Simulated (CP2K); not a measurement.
# Energy of CoTe$_{2}$ along an even scaling of the cell

System: CoTe$_{2}$ (P-3m1, 3 atoms in the cell).
Method: Kohn-Sham DFT of a periodic cell, PBE, GTH-PBE with UZH-TZVP basis, spin-polarised (CP2K 2026.2).

The 6 runs differ only in the geometry, by an even scaling of the cell at fixed fractional positions. The structure derives from a Materials Project entry.

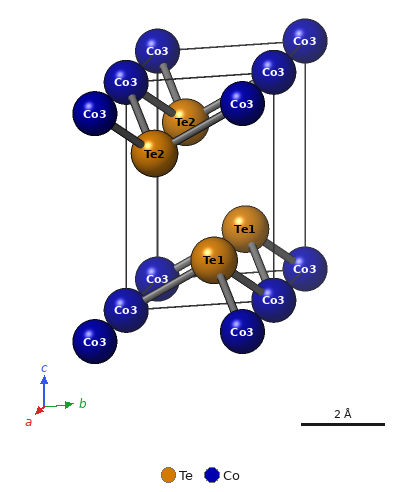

Figure 1. The structure of run 4 (ball-and-stick view of the cell of the calculation, repeated 2 × 1 × 1, seen slightly off an axis; atoms are numbered from 1 in the order of the input).

### Input of run 4
```
&GLOBAL
  PROJECT cote2_eos
  RUN_TYPE ENERGY_FORCE
  PRINT_LEVEL LOW
&END GLOBAL
&FORCE_EVAL
  METHOD QS
  STRESS_TENSOR ANALYTICAL
  &DFT
    BASIS_SET_FILE_NAME BASIS_MOLOPT_UZH
    POTENTIAL_FILE_NAME POTENTIAL_UZH
    UKS T
    MULTIPLICITY 4
    WFN_RESTART_FILE_NAME previous-RESTART.kp
    &MGRID
      CUTOFF 850
      REL_CUTOFF 60
      NGRIDS 4
    &END MGRID
    &QS
      METHOD GPW
      EPS_DEFAULT 1.0E-10
    &END QS
    &KPOINTS
      SCHEME MONKHORST-PACK 8 8 5
      GAMMA_CENTERED T
      SYMMETRY T
      SYMMETRY_BACKEND SPGLIB
    &END KPOINTS
    &SCF
      SCF_GUESS RESTART
      EPS_SCF 1.0E-6
      MAX_SCF 150
      ADDED_MOS 15 18
      CHOLESKY OFF
      EPS_EIGVAL 1.0E-7
      &DIAGONALIZATION ON
        ALGORITHM STANDARD
      &END DIAGONALIZATION
      &MIXING ON
        METHOD BROYDEN_MIXING
        ALPHA 0.2
        BETA 1.5
        NBUFFER 10
      &END MIXING
      &SMEAR ON
        METHOD FERMI_DIRAC
        ELECTRONIC_TEMPERATURE [K] 580.226
      &END SMEAR
    &END SCF
    &XC
      &XC_FUNCTIONAL
        &GGA_X_PBE
        &END GGA_X_PBE
        &GGA_C_PBE
        &END GGA_C_PBE
      &END XC_FUNCTIONAL
    &END XC
    &PRINT
      &KPOINTS ON
      &END KPOINTS
      &MULLIKEN ON
      &END MULLIKEN
      &MO ON
        ENERGIES T
        OCCUPATION_NUMBERS T
        &EACH
          QS_SCF 0
        &END EACH
        ADD_LAST NUMERIC
      &END MO
    &END PRINT
  &END DFT
  &SUBSYS
    &CELL
      A 3.7822454825 0.0000000000 0.0000000000
      B -1.8911227412 3.2755206711 0.0000000000
      C 0.0000000000 0.0000000000 5.6650281803
      PERIODIC XYZ
    &END CELL
    &COORD
      Te  -0.0000000002 2.1836804475 1.3334318971
      Te  1.8911227415 1.0918402236 4.3315962832
      Co  0.0000000000 0.0000000000 0.0000000000
    &END COORD
    &KIND Te
      BASIS_SET TZVP-MOLOPT-PBE-GTH-q6
      POTENTIAL GTH-PBE-q6
    &END KIND
    &KIND Co
      BASIS_SET TZVP-MOLOPT-PBE-GTH-q17
      POTENTIAL GTH-PBE-q17
      MAGNETIZATION 2.0
    &END KIND
    &PRINT
      &ATOMIC_COORDINATES ON
      &END ATOMIC_COORDINATES
      &CELL ON
      &END CELL
    &END PRINT
  &END SUBSYS
  &PRINT
    &FORCES ON
    &END FORCES
    &STRESS_TENSOR ON
    &END STRESS_TENSOR
  &END PRINT
&END FORCE_EVAL
```

Command:
```bash
OMP_NUM_THREADS=1 cp2k.psmp -i cote2_eos.inp -o cote2_eos.out
```

Run 3 differs from it as follows:
```diff
-      A 3.7822454825 0.0000000000 0.0000000000
-      B -1.8911227412 3.2755206711 0.0000000000
-      C 0.0000000000 0.0000000000 5.6650281803
+      A 3.7321436165 0.0000000000 0.0000000000
+      B -1.8660718082 3.2321311824 0.0000000000
+      C 0.0000000000 0.0000000000 5.5899858585
-      Te  -0.0000000002 2.1836804475 1.3334318971
-      Te  1.8911227415 1.0918402236 4.3315962832
+      Te  -0.0000000002 2.1547541217 1.3157684677
+      Te  1.8660718085 1.0773770607 4.2742173908
```

### Results, with one run withheld

| run | volume per atom (Å³) | free energy per atom, from the lowest run given (meV) | pressure (GPa) |
| --- | --- | --- | --- |
| 1 | 21.559 | 72.18 | 10.61 |
| 2 | 22.018 | 45.47 | 8.09 |
| 3 | 22.477 | ? | ? |
| 4 | 23.394 | 3.45 | 2.03 |
| 5 | 23.853 | 0.00 | 0.41 |
| 6 | 24.312 | 0.86 | −1.03 |

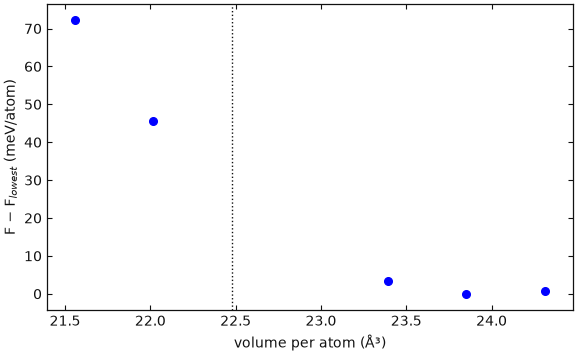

Figure 2. Free energy per atom of the runs given; the dotted line marks run 3.

What should run 3 give?

A cubic polynomial in V^(−2/3) (the Birch–Murnaghan form), fitted to the 5 runs given, misses them by at most 0.02 meV per atom. With x = V^(−2/3) − 0.12370 Å⁻², it reads F = 10.649 + 6305.7 x + 9.2792e+05 x² + 3.0714e+06 x³ (meV per atom). At run 3 it gives 25.58 meV per atom, and the run itself gives 25.58. The slope of the fit gives a pressure −dF/dV of 5.84 GPa there, and the run prints 5.84 GPa. The fit has its minimum at 23.983 Å³ per atom, where V d²F/dV² gives 76.9 GPa. Cell shape and fractional positions are held, so this is the stiffness under even scaling; the relaxed bulk modulus wasn't computed and can be far lower in a crystal of layers, chains or molecules like this one.

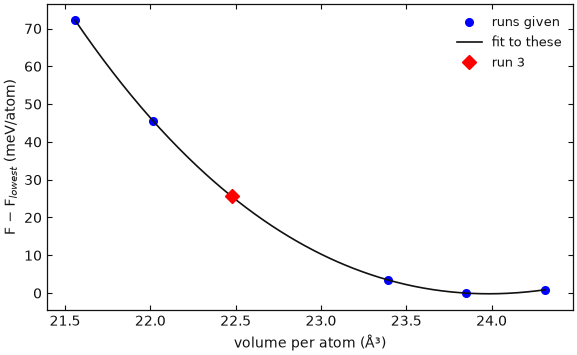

Figure 3. The fit and the withheld run.

### Some lines of the output (run 3)
```
[...]
 CELL| Volume [angstrom^3]:                                            67.430757
 CELL_REF| Volume [angstrom^3]:                                        67.430757
                        Smear method:                                FERMI_DIRAC
  Step     Update method      Time    Convergence         Total energy    Change
  Fermi energy:                                                 0.27184202734923
  Total energy:                                              -161.70203315469712
  Total energy (extrapolated to T->0):                       -161.70180981925421
 MO| E(Fermi):            0.271842 a.u.          7.397198 eV
```

Run times: 6 timed runs behind this (PBE single point; inputs of 3 atoms) took 47 to 60 s of wall time each (median 58 s), on one thread of Arm Neoverse V1. The hosts were shared with other jobs, which can slow a run.
